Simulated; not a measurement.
**What a change does: band-structure calculation on ZnGa2Te4**

System: ZnGa2Te4 (I-4, 7 atoms in the cell).
Method of run 1: DFT, r2SCAN, plane waves, PAW, no spin polarisation.

The structure derives from a Materials Project entry. The geometry comes from this level: r2SCAN. Text and figures count atoms from 1; the logs count them from 0 in places.

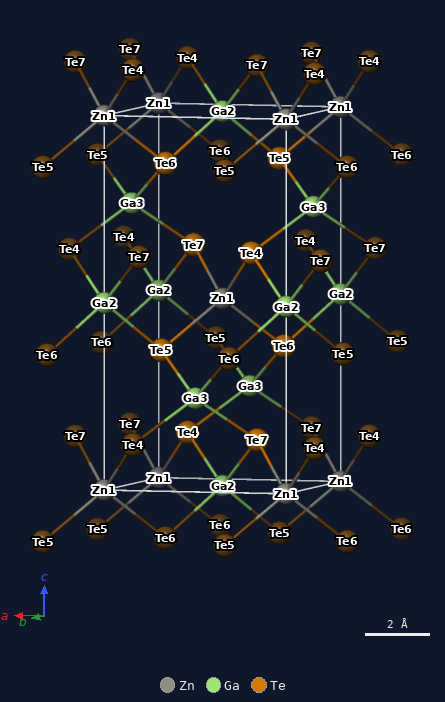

Figure 1. The structure (ball-and-stick view of the cell 2 times as large as that of the calculation, set on its symmetry axes, seen at an oblique angle; neighbours outside the cell are drawn fainter; atoms are numbered from 1 in the order of the input). An atom can appear more than once, as a periodic image.

### Input, run 1
```yaml
crystal:
  lattice:
    - [-3.008508299, 3.008508299, 5.9507363468]
    - [3.008508299, -3.008508299, 5.9507363468]
    - [3.008508299, 3.008508299, -5.9507363468]
  atoms:
    - { symbol: Zn, position: [0.0, 0.0, 0.0] }
    - { symbol: Ga, position: [0.5, 0.5, 0.0] }
    - { symbol: Ga, position: [0.25, 0.75, 0.5] }
    - { symbol: Te, position: [0.3975415711, 0.8943933036, 0.0268919649] }
    - { symbol: Te, position: [0.1056066964, 0.1324986613, 0.5031482675] }
    - { symbol: Te, position: [0.6293503938, 0.6024584289, 0.4968517325] }
    - { symbol: Te, position: [0.8675013387, 0.3706496062, 0.9731080351] }
kpoints:
  mp_grid: { grid: [6, 6, 6] }
  band_path:
    path:
      - [0.0, 0.0, 0.0]
      - [0.0, 0.0, 0.5]
      - [0.25, 0.25, 0.25]
      - [0.0, 0.5, 0.0]
      - [0.5, 0.5, -0.5]
      - [0.3139000236, 0.6860999764, -0.3139000236]
      - [-0.3139000236, 0.3139000236, 0.3139000236]
      - [-0.1278000472, 0.1278000472, 0.5]
      - [0.5, 0.5, -0.1278000472]
    npoints: 1
hamiltonian:
  xc: r2scan
scf:
  occupations: { method: fixed }
  n_extra_bands: 5
output:
  forces: true
  stress: true
  eigenvalues: true
```

Command:
```bash
dft run input.yaml --threads 2 --pin off --max-ram 3686MiB --backend cpu --events-out ev --progress --plain --runs-dir out
```

Hardware: 2 threads of Arm Neoverse V1, 24 GiB of memory available, shared host.

### Output, shortened to warnings, some set-up lines, iterations and results (run 1)
```
Basis set: ecut = 500 eV, 5485 PW (Γ), exchange–correlation on 216×216×216 points (64 copies of the dense FFT grid, shifted against one another)
Symmetry: 4 space group operations
k-points: 36 of 216 (time reversal used)
Initial density: superposition of atomic densities (neutral atoms: chi_scale 0, normalization atom), corrected by the library's trained network
[...]
SCF iter   1: F=—  HF=-38888.783016 eV  |F-HF|=—  |Δ(HF+E_count)|=         —  Δρ=8.11e-3  dr2=6.21e-2  dr2_τ=9.08e-3  ethr=1.77e-3  ⟨swp⟩=5.0  Hψ=6864  notcnv=0  defer=108
SCF iter   2: F=—  HF=-38888.795545 eV  |F-HF|=—  |Δ(HF+E_count)|=   1.25e-2  Δρ=1.81e-3  dr2=6.52e-3  dr2_τ=2.50e-4  ethr=6.09e-5  ⟨swp⟩=2.9  Hψ=3677  notcnv=0  defer=108
SCF iter   3: F=—  HF=-38888.793861 eV  |F-HF|=—  |Δ(HF+E_count)|=   1.68e-3  Δρ=1.84e-3  dr2=3.91e-3  dr2_τ=2.79e-5  ethr=6.39e-6  ⟨swp⟩=2.0  Hψ=3169  notcnv=0  defer=108
SCF iter   4: F=—  HF=-38888.794365 eV  |F-HF|=—  |Δ(HF+E_count)|=   5.03e-4  Δρ=6.15e-4  dr2=4.65e-4  dr2_τ=8.42e-6  ethr=3.84e-6  ⟨swp⟩=2.0  Hψ=3084  notcnv=0  defer=108
SCF iter   5: F=—  HF=-38888.794120 eV  |F-HF|=—  |Δ(HF+E_count)|=   2.45e-4  Δρ=1.53e-4  dr2=4.08e-5  dr2_τ=1.00e-6  ethr=4.56e-7  ⟨swp⟩=2.0  Hψ=3337  notcnv=0  defer=108
SCF iter   6: F=—  HF=-38888.794136 eV  |F-HF|=—  |Δ(HF+E_count)|=   1.66e-5  Δρ=5.11e-5  dr2=7.21e-6  dr2_τ=1.02e-7  ethr=4.00e-8  ⟨swp⟩=2.0  Hψ=3395  notcnv=0  defer=37
SCF iter   7: F=—  HF=-38888.794138 eV  |F-HF|=—  |Δ(HF+E_count)|=   1.71e-6  Δρ=1.65e-5  dr2=1.04e-6  dr2_τ=3.95e-9  ethr=7.07e-9  ⟨swp⟩=3.0  Hψ=3816  notcnv=0  defer=38
SCF iter   8: F=-38888.794138 eV  HF=-38888.794138 eV  |F-HF|=8.16e-9  |Δ(HF+E_count)|=   2.85e-7  Δρ=6.45e-6  dr2=8.40e-8  dr2_τ=1.07e-9  ethr=9.80e-11  ⟨swp⟩=10.4  Hψ=10651 …
SCF 1 converged in 8 iterations: F = -38888.794138 eV  dr2 = 8.40e-8
NSCF: frozen V_eff on 9 k-points
SCF converged after 8 iterations
Free energy (F): -38888.794138 eV
Harris-Foulkes:  -38888.794138 eV  (|F-HF|=8.16e-9)
Internal energy: -38888.794138 eV  (E = F + TS)
E sigma→0 (E₀):  -38888.794138 eV
Fermi energy:    6.649060 eV
--- Per-component energies (eV) ---
  E_band       = -1336.815539
  E_kinetic    = 1079.439308
  E_local      = -11943.702936  (includes V_loc(G=0)·N_el)
  E_nonlocal   = 231.259410
  E_hartree    = 6352.665035
  E_xc         = -707.147902
  E_vxc        = -615.989145  (∫ρ·V_xc dr)
  E_paw        = -24605.439609  (= ΣΔE_a)
  E_vpaw       = -2829.467579  (= ΣTr[D̂ρ^β])
  E_aug_tail   = -0.000288  (compensation charges beyond the density's cutoff)
  E_vtau       = 36.311715  (kinetic-family band-sum trace: ∫τ·v_τ [+ j·A + Jᵃ·Aᵃ] dr)
  E_ewald      = -9295.517819
  E_core_change = -0.349337  (= ΣΔE_core)
  E_smearing   = -0.000000  (= −TS)
  E_closure    = 0.000000  (closes the sum)
  Σ components = -38888.794138   (vs F -38888.794138, Δ=0.00e0)
--- Forces (eV/Å), atoms counted from 1 ---
  atom   1  Zn    -0.00000000     0.00000000     0.00000000
  atom   2  Ga    -0.00000000     0.00000000     0.00000000
  atom   3  Ga     0.00000000     0.00000000     0.00000000
  atom   4  Te    -0.00052223    -0.00017127     0.00047178
  atom   5  Te    -0.00017127     0.00052223    -0.00047178
  atom   6  Te     0.00017127    -0.00052223    -0.00047178
  atom   7  Te     0.00052223     0.00017127     0.00047178
  max |Σ_I F_I| component: 1.53e-17 eV/Å
--- Stress (GPa, compression-positive) ---
        0.004311       0.000000      -0.000000
       -0.000000       0.004311      -0.000000
       -0.000000      -0.000000      -0.000407
  P = ⅓ Tr σ = 0.0027 GPa (0.027 kbar)
```

Run 2 used a changed input.

### The two runs side by side

| quantity | run 1 | run 2 |
| --- | --- | --- |
| outcome | converged | converged |
| free energy per atom (eV) | −5555.5420 | −5543.9356 |
| gap on the mesh (eV) | 1.49 | 1.14 |
| pressure (GPa) | 0.00 | 1.46 |
| largest force (eV/Å) | 0.001 | 0.216 |
| SCF iterations | 8 | 8 |
| irreducible k-points | 36 | 36 |
| plane waves at Γ | 5485 | 4203 |
| wall time (shared host) | 70 s | 34 s |

What was changed in the input?

The change (lines with − go, lines with + come):
```diff
-  xc: r2scan
+  xc: pbe
```

The total energies belong to different methods, so their difference says nothing on which is more stable or more accurate. The gap on the mesh goes from 1.49 to 1.14 eV. The pressure goes from 0.00 to 1.46 GPa. The largest force goes from 0.001 to 0.216 eV/Å. The functional changes from r2SCAN to PBE. The number of SCF iterations is the same. The default cutoff goes from 500 to 420 eV with the change. The plane waves at Γ go from 5485 to 4203. On the same kind of shared host run 2 took about 0.49 times as long.

### Output, shortened to warnings, some set-up lines, iterations and results (run 2)
```
Basis set: ecut = 420 eV, 4203 PW (Γ), exchange–correlation on 100×100×100 points (8 copies of the dense FFT grid, shifted against one another)
Symmetry: 4 space group operations
k-points: 36 of 216 (time reversal used)
Initial density: superposition of atomic densities (neutral atoms: chi_scale 0, normalization atom), corrected by the library's trained network
[...]
SCF iter   1: F=—  HF=-38807.551793 eV  |F-HF|=—  |Δ(HF+E_count)|=         —  Δρ=8.28e-4  dr2=1.57e-3  ethr=1.77e-3  ⟨swp⟩=5.0  Hψ=6834  notcnv=0  defer=108
SCF iter   2: F=—  HF=-38807.548526 eV  |F-HF|=—  |Δ(HF+E_count)|=   3.27e-3  Δρ=5.40e-4  dr2=5.51e-4  ethr=1.54e-6  ⟨swp⟩=3.0  Hψ=4480  notcnv=0  defer=108
SCF iter   3: F=—  HF=-38807.548723 eV  |F-HF|=—  |Δ(HF+E_count)|=   1.96e-4  Δρ=2.48e-4  dr2=1.28e-4  ethr=5.41e-7  ⟨swp⟩=2.0  Hψ=3121  notcnv=0  defer=108
SCF iter   4: F=—  HF=-38807.548854 eV  |F-HF|=—  |Δ(HF+E_count)|=   1.32e-4  Δρ=8.57e-5  dr2=2.06e-5  ethr=1.26e-7  ⟨swp⟩=3.0  Hψ=3796  notcnv=0  defer=77
SCF iter   5: F=—  HF=-38807.548847 eV  |F-HF|=—  |Δ(HF+E_count)|=   7.60e-6  Δρ=5.01e-5  dr2=6.74e-6  ethr=2.02e-8  ⟨swp⟩=3.0  Hψ=3825  notcnv=0  defer=39
SCF iter   6: F=—  HF=-38807.548852 eV  |F-HF|=—  |Δ(HF+E_count)|=   4.95e-6  Δρ=3.71e-5  dr2=1.87e-6  ethr=6.61e-9  ⟨swp⟩=2.0  Hψ=2765  notcnv=0  defer=39
SCF iter   7: F=—  HF=-38807.548852 eV  |F-HF|=—  |Δ(HF+E_count)|=   2.74e-7  Δρ=9.21e-6  dr2=2.02e-7  ethr=1.83e-9  ⟨swp⟩=2.0  Hψ=3094  notcnv=0  defer=39
SCF iter   8: F=-38807.548852 eV  HF=-38807.548852 eV  |F-HF|=1.90e-8  |Δ(HF+E_count)|=   2.71e-7  Δρ=2.33e-6  dr2=1.36e-8  ethr=9.80e-11  ⟨swp⟩=12.4  Hψ=10104  notcnv=0
SCF 1 converged in 8 iterations: F = -38807.548852 eV  dr2 = 1.36e-8
NSCF: frozen V_eff on 9 k-points
SCF converged after 8 iterations
Free energy (F): -38807.548852 eV
Harris-Foulkes:  -38807.548852 eV  (|F-HF|=1.90e-8)
Internal energy: -38807.548852 eV  (E = F + TS)
E sigma→0 (E₀):  -38807.548852 eV
Fermi energy:    6.889301 eV
--- Per-component energies (eV) ---
  E_band       = -1264.567799
  E_kinetic    = 1082.925214
  E_local      = -11934.821584  (includes V_loc(G=0)·N_el)
  E_nonlocal   = 222.827930
  E_hartree    = 6343.952196
  E_xc         = -770.910909
  E_vxc        = -582.219563  (∫ρ·V_xc dr)
  E_paw        = -24456.002560  (= ΣΔE_a)
  E_vpaw       = -2741.185465  (= ΣTr[D̂ρ^β])
  E_aug_tail   = -0.001320  (compensation charges beyond the density's cutoff)
  E_ewald      = -9295.517819
  E_smearing   = -0.000000  (= −TS)
  E_closure    = 0.000000  (closes the sum)
  Σ components = -38807.548852   (vs F -38807.548852, Δ=0.00e0)
--- Forces (eV/Å), atoms counted from 1 ---
  atom   1  Zn    -0.00000000     0.00000000     0.00000000
  atom   2  Ga    -0.00000000     0.00000000     0.00000000
  atom   3  Ga     0.00000000     0.00000000     0.00000000
  atom   4  Te     0.16069152     0.09927764     0.10532502
  atom   5  Te     0.09927764    -0.16069152    -0.10532502
  atom   6  Te    -0.09927764     0.16069152    -0.10532502
  atom   7  Te    -0.16069152    -0.09927764     0.10532502
  max |Σ_I F_I| component: 5.55e-17 eV/Å
--- Stress (GPa, compression-positive) ---
        1.462563      -0.000000      -0.000000
        0.000000       1.462563      -0.000000
       -0.000000      -0.000000       1.441288
  P = ⅓ Tr σ = 1.4555 GPa (14.555 kbar)
```
